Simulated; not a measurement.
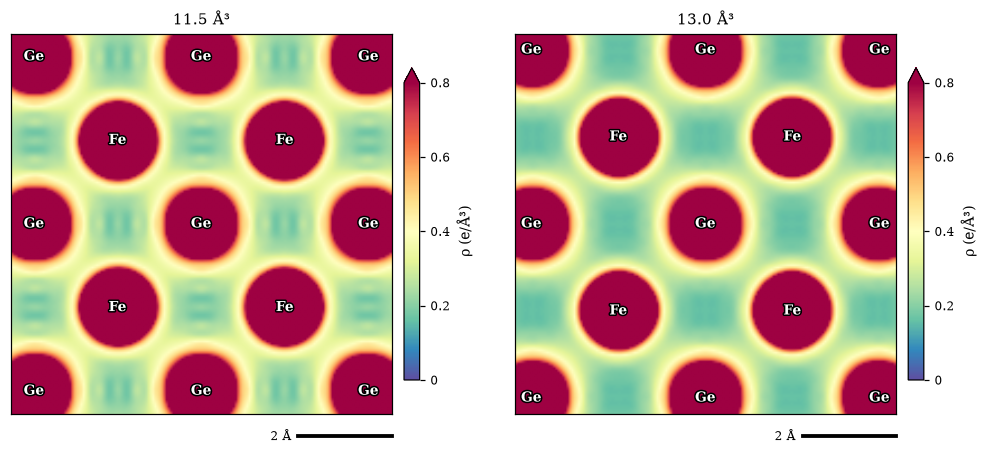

Fe3Ge. The valence electron density of cells scaled evenly to different volumes (given per atom above each panel), on the (010) plane of each (indices in the axes of the cell below), at one length scale and on one colour scale.

A structure from a database of computed crystals, not necessarily the ambient phase; spin-polarised.

Computed with an electronic-structure code, Kohn-Sham DFT of a periodic cell, PBE, built-in PAW.

The density is the valence pseudo-density of a PAW calculation; it isn't the true density close to the nuclei.

The largest cell:

```cif
data_structure
_symmetry_space_group_name_H-M 'P 1'
_symmetry_Int_Tables_number 1
_cell_length_a 3.7323
_cell_length_b 3.7323
_cell_length_c 3.7323
_cell_angle_alpha 90.000
_cell_angle_beta 90.000
_cell_angle_gamma 90.000
_cell_volume 51.99
loop_
_atom_site_label
_atom_site_type_symbol
_atom_site_fract_x
_atom_site_fract_y
_atom_site_fract_z
_atom_site_occupancy
Ge1 Ge 0.00000 0.00000 0.00000 1
Fe1 Fe 0.50000 0.00000 0.50000 1
Fe2 Fe 0.50000 0.50000 0.00000 1
Fe3 Fe 0.00000 0.50000 0.50000 1
```

| volume (Å³/atom) | Fe–Ge contact in the plane (Å) | ρ at its midpoint (e/Å³) | pressure (GPa) | largest moment (μB) | 
| --- | --- | --- | --- | --- |
| 11.53 | 2.536 | 0.340 | 8.6 | 2.13 | 
| 12.02 | 2.571 | ? | ? | ? | 
| 13.00 | 2.639 | 0.289 | −10.0 | 2.40 | 

Question: What values belong in the row with question marks?

Answer: Over the known rows ln ρ falls by 1.58 per Å of Fe–Ge distance (the line through the two), which gives 0.322 e/Å³ at 2.571 Å; the calculation gives 0.322 e/Å³. For the pressure, a straight line in volume between the neighbouring rows gives 2.4 GPa; the calculation gives 0.1, lower because pressure rises ever faster on compression. For the largest moment, a straight line in volume between the neighbouring rows gives 2.22 μB; the calculation gives 2.18.

Cost: 3 timed runs behind this (PBE single point; inputs of 4 atoms) took 4.5 to 5.9 s of wall time each, on 2 threads of Arm Neoverse V1. Launch command: `dft run input.yaml --threads 2 --pin off --max-ram 5120MiB --backend cpu --events-out ev --progress --plain --runs-dir out`. The hosts were shared, so the times are rough. The program was a development build.
